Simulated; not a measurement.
**ZrO2: 8 runs along one coordinate**

System: ZrO2 (Pmmn, 6 atoms in the cell).
Method: DFT PBE, scalar-relativistic, plane waves, PAW, no spin polarisation.

The 8 runs differ only in the geometry, by a strain of the cell at fixed fractional positions. Against run 5, the strain is εxx = η. The structure derives from an entry of the Crystallography Open Database.

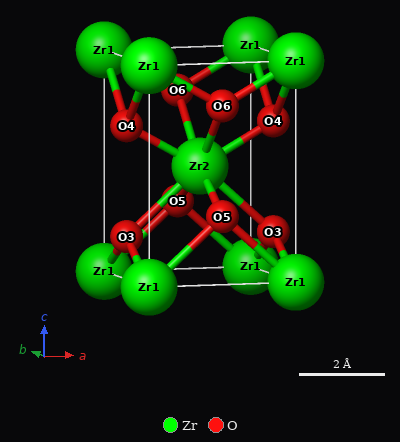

Figure 1. The structure of run 5 (ball-and-stick view of the cell of the calculation, seen slightly off an axis; atoms are numbered from 1 in the order of the input).

### Input of run 5
```yaml
crystal:
  lattice:
    - [3.6391762161, 0.0, 0.0]
    - [0.0, 3.6210708618, 0.0]
    - [0.0, 0.0, 5.2824585185]
  atoms:
    - { symbol: Zr, position: [0.0, 0.0, 0.0] }
    - { symbol: Zr, position: [0.5, 0.5, 0.5] }
    - { symbol: O, position: [0.0, 0.5, 0.1927881265] }
    - { symbol: O, position: [0.0, 0.5, 0.6927881265] }
    - { symbol: O, position: [0.5, 0.0, 0.3072118735] }
    - { symbol: O, position: [0.5, 0.0, 0.8072118735] }
basis:
  ecutwfc: 420
kpoints:
  mp_grid: { grid: [6, 6, 4] }
hamiltonian:
  xc: pbe
scf:
  occupations: { method: gaussian, width: 0.05 }
output:
  forces: true
  stress: true
  eigenvalues: true
```

Command:
```bash
dft run input.yaml --threads 1 --pin off --max-ram 2560MiB --backend cpu --events-out ev --progress --plain --runs-dir out
```

Run 2 differs from it as follows:
```diff
-    - [3.6391762161, 0.0, 0.0]
+    - [3.5667547989, 0.0, 0.0]
```

### Results, with one run withheld

```tsv
run	strain parameter η (%)	free energy per atom, from the lowest run given (meV)	pressure (GPa)	gap on the mesh (eV)
1	−2.4876	5.97	5.13	4.12
2	−1.9900	?	?	?
3	−1.4925	1.21	2.48	4.09
4	−0.9950	0.00	1.22	4.07
5	0.0000	0.00	−1.16	4.01
6	0.4975	1.10	−2.29	3.97
7	0.9950	2.87	−3.37	3.93
8	1.2438	4.01	−3.90	3.91
```

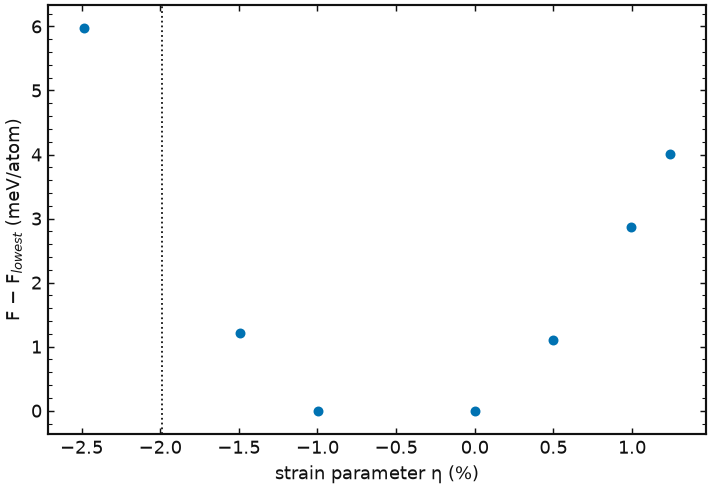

Figure 2. Free energy per atom of the runs given; the dotted line marks run 2.

Estimate the energy of run 2 from the others.

A cubic polynomial in the coordinate, fitted to the 7 runs given, misses them by at most 0.02 meV per atom. With x = η + 0.3198, it reads F = −0.31765 + 0.52391 x + 1.4967 x² − 0.0386 x³ (meV per atom). At run 2 it gives 3.16 meV per atom, and the run itself gives 3.17. The fit has its minimum at η = −0.4937 %. The gap on the mesh goes, without turning, from 4.12 eV in run 1 to 3.91 eV in run 8; run 2 has 4.10 eV. These are gaps of this functional on this mesh, which can miss the band edges; they aren't the measured gap.

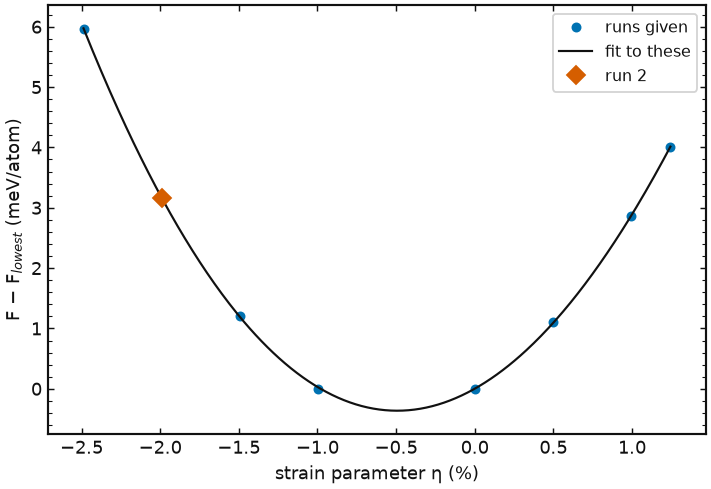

Figure 3. The fit and the withheld run.

### Output, shortened to warnings, some set-up lines, iterations and results (run 2)
```
Basis set: ecut = 420 eV, 1307 PW (Γ), exchange–correlation on 48×50×72 points (8 copies of the dense FFT grid, shifted against one another)
Symmetry: 8 space group operations
k-points: 48 of 144
Initial density: superposition of atomic densities (neutral atoms: chi_scale 0, normalization atom), corrected by the library's trained network
[...]
SCF iter   1: F=—  HF=-10647.825613 eV  |F-HF|=—  |Δ(HF+E_count)|=         —  Δρ=3.19e-3  dr2=1.58e-3  ethr=1.77e-3  ⟨swp⟩=4.9  Hψ=5964  notcnv=0
SCF iter   2: F=—  HF=-10647.825591 eV  |F-HF|=—  |Δ(HF+E_count)|=   2.18e-5  Δρ=1.64e-3  dr2=4.32e-4  ethr=3.29e-6  ⟨swp⟩=2.4  Hψ=2737  notcnv=0
SCF iter   3: F=—  HF=-10647.825885 eV  |F-HF|=—  |Δ(HF+E_count)|=   2.94e-4  Δρ=3.47e-4  dr2=5.28e-5  ethr=9.00e-7  ⟨swp⟩=2.0  Hψ=2105  notcnv=0
SCF iter   4: F=—  HF=-10647.825786 eV  |F-HF|=—  |Δ(HF+E_count)|=   9.87e-5  Δρ=8.63e-5  dr2=2.93e-6  ethr=1.10e-7  ⟨swp⟩=2.0  Hψ=2102  notcnv=0
SCF iter   5: F=—  HF=-10647.825788 eV  |F-HF|=—  |Δ(HF+E_count)|=   2.42e-6  Δρ=1.83e-5  dr2=1.21e-7  ethr=6.11e-9  ⟨swp⟩=2.1  Hψ=2044  notcnv=0
SCF iter   6: F=-10647.825789 eV  HF=-10647.825789 eV  |F-HF|=3.80e-9  |Δ(HF+E_count)|=   1.28e-7  Δρ=8.29e-6  dr2=3.14e-8  ethr=2.08e-10  ⟨swp⟩=4.0  Hψ=4839  notcnv=0
SCF 1 converged in 6 iterations: F = -10647.825789 eV  dr2 = 3.14e-8
SCF converged after 6 iterations
Free energy (F): -10647.825789 eV
Harris-Foulkes:  -10647.825789 eV  (|F-HF|=3.80e-9)
Internal energy: -10647.825789 eV  (E = F + TS)
E sigma→0 (E₀):  -10647.825789 eV
Fermi energy:    13.031407 eV
--- Per-component energies (eV) ---
  E_band       = -151.600326
  E_kinetic    = 1375.249731
  E_local      = -2369.996291  (includes V_loc(G=0)·N_el)
  E_nonlocal   = 343.146487
  E_hartree    = 782.756917
  E_xc         = -623.675030
  E_vxc        = -765.294586  (∫ρ·V_xc dr)
  E_paw        = -6537.957357  (= ΣΔE_a)
  E_vpaw       = -300.231399  (= ΣTr[D̂ρ^β])
  E_aug_tail   = 0.010122  (compensation charges beyond the density's cutoff)
  E_ewald      = -3617.360368
  E_smearing   = -0.000000  (= −TS)
  E_closure    = 0.000000  (closes the sum)
  Σ components = -10647.825789   (vs F -10647.825789, Δ=0.00e0)
--- Forces (eV/Å), atoms counted from 1 ---
  atom   1  Zr     0.00000000     0.00000000     0.30932512
  atom   2  Zr     0.00000000    -0.00000000    -0.30932512
  atom   3  O      0.00000000    -0.00000000    -0.04238134
  atom   4  O      0.00000000     0.00000000     0.17458115
  atom   5  O      0.00000000     0.00000000     0.04238134
  atom   6  O      0.00000000    -0.00000000    -0.17458115
  max |Σ_I F_I| component: 5.55e-17 eV/Å
--- Stress (GPa, compression-positive) ---
        6.612332       0.000000      -0.000000
        0.000000       2.865602       0.000000
       -0.000000       0.000000       1.859678
  P = ⅓ Tr σ = 3.7792 GPa (37.792 kbar)
```

Cost: 8 timed runs behind this (PBE single point; inputs of 6 atoms) took 4.4 to 5.8 s of wall time each (median 4.8 s), on one thread of Arm Neoverse V1. The hosts were shared, so the times are rough. The program was a development build.
